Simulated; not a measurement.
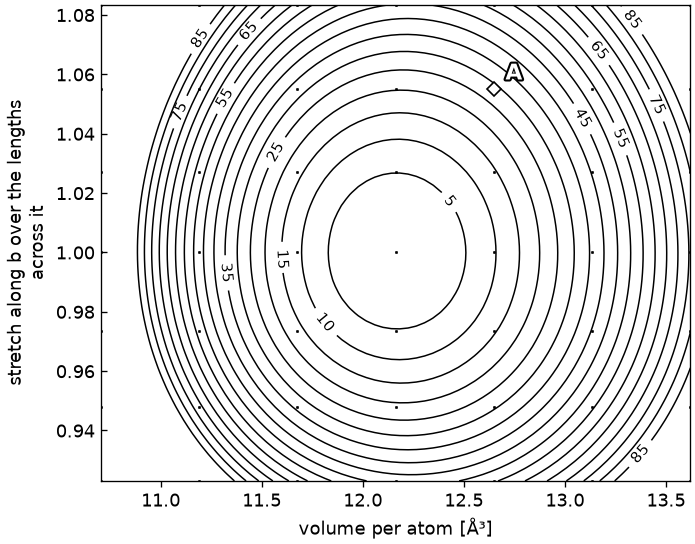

Al2InN3 (Cmc2_1, No. 36; 12 atoms in the cell). 
- The energy is mapped over volume and the cell's shape.
- First axis: volume per atom. Second axis: stretch along b over the lengths across it, relative to the relaxed cell.
- Nothing is relaxed (fractional coordinates fixed).
- The grid has 7 × 7 points.
- Points are written as (first, second).
- All energies are given in meV/atom relative to the lowest grid point.
- Theory: DFT PBE, scalar-relativistic, plane waves, PAW. Settings: cutoff 520 eV, k-mesh 6×6×6, gaussian smearing 0.05 eV, no spin polarisation.

The picture shows contour lines labelled in meV/atom (none above 85), dots at the grid points, the point A. Between grid points the surface is interpolated.

Is A at rest? If not, where is it pushed?

Answer. A, at (12.65 Å³, 1.055), is not a stationary point. The computed force is 36 meV/atom for each Å³ towards smaller values of volume per atom and 660 meV/atom for each unit towards smaller values of the second coordinate.

PAW datasets: the set soft_1.

Run time: the run behind this (12 atoms in its input) took 9.9 min of wall time on 4 threads of Arm Neoverse V1. Command: `dft run input.yaml --threads 4 --pin off --max-ram 8192MiB --backend cpu --events-out ev --progress --plain --runs-dir out`. The host was shared, and the program was a development build.
